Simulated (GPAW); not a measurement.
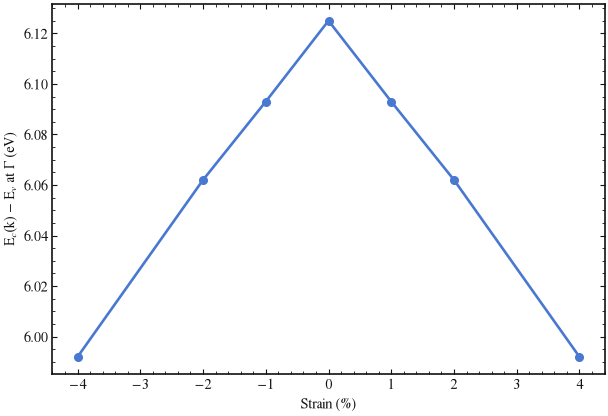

Lowest conduction level at Γ, counted from the valence-band top at Γ.

System: rocksalt LiCl, space group Fm-3m, 2 atoms in the primitive cell; unstrained, cubic a = 5.130 Å. The cell is sheared in the xy plane (tensor component εxy = 0.5 times the value listed). The atoms keep their fractional positions. Method: PBEsol, PAW data sets generated in the run's folder for this functional, no spin polarisation, no spin-orbit coupling, 9×9×9 k mesh, 800 eV cutoff, Fermi-Dirac smearing of 0.05 eV (GPAW).

Question: How does this level move from −4 % to +4 %?

Answer: Γ goes from 5.99 through a maximum of 6.12 eV near 0 % to 5.99 eV.

The values:
```
strain  Γ (eV)  gap on the mesh (eV)
  −4 %    5.99                  5.99
  −2 %    6.06                  6.06
  −1 %    6.09                  6.09
   0 %    6.12                  6.12
  +1 %    6.09                  6.09
  +2 %    6.06                  6.06
  +4 %    5.99                  5.99
```

The strain splits the threefold valence top at Γ, and levels count from its highest part. LDA, GGA and most meta-GGA functionals understate gaps.

Timing: 7 timed runs behind this (PBEsol band structure; inputs of 2 atoms) needed 37 to 65 s of wall time each (median 62 s), on one thread of Arm Neoverse V1. The hosts were shared with other jobs, which can slow a run.
